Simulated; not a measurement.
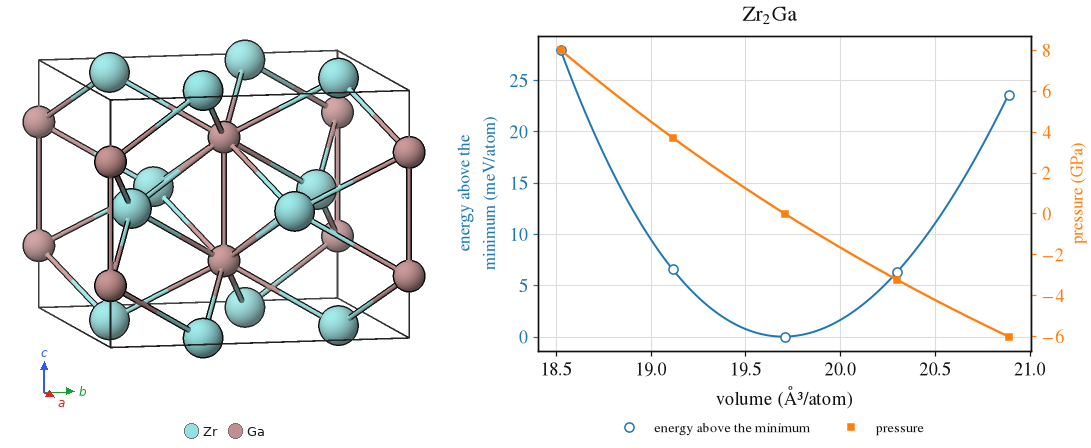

The picture above shows the energy above the minimum and pressure against volume for Zr₂Ga, space group I4/mcm (No. 140). The conventional cell is drawn beside the plot.

Cell as given: a = 5.404 Å, b = 5.404 Å, c = 5.404 Å, α = 104.39°, β = 104.39°, γ = 120.20°; 6 atoms.

How it was computed, with an electronic-structure code: third-order Birch-Murnaghan fit to density functional energies at scaled volumes of the given relaxed cell, shape and atoms relaxed at each volume (as far as symmetry leaves them free); energies count from the fitted minimum; plane waves with PAW datasets, Γ-centred k mesh. Level: PBEsol, no spin polarisation.

| setting | value |
| --- | --- |
| wave cutoff | 420 eV |
| k mesh | 8×8×8 |
| occupations | Gaussian |
| smearing width | 0.1 eV |

Question: Give the fitted equation-of-state parameters.

Answer: A third-order Birch–Murnaghan fit gives V0 = 19.70 Å³/atom, B0 = 116 GPa and B′ = 3.8.

Question: How does the pressure vary with volume?

Answer: It falls from 8.00 GPa at volume 18.525 Å³/atom to −6.02 GPa at 20.890 Å³/atom, and changes sign near 19.71 Å³/atom.

The computed values:

| volume (Å³/atom) | energy above the minimum (meV/atom) | pressure (GPa) |
| --- | --- | --- |
| 18.525 | 27.9 | 8.00 |
| 19.116 | 6.6 | 3.71 |
| 19.708 | 0.0 | −0.01 |
| 20.299 | 6.3 | −3.23 |
| 20.890 | 23.6 | −6.02 |

Wall times with 6 atoms in the input, where recorded: PBEsol fixed-volume relaxation (4 runs), 76 to 81 s each; PBEsol cell relaxation, 1.7 min. They ran on one thread of Arm Neoverse V1. Launch command: `dft run input.yaml --threads 1 --pin off --max-ram 2560MiB --backend cpu --events-out ev --progress --plain --runs-dir out`. This isn't a like-for-like benchmark. The hosts were shared, and the program was a development build.
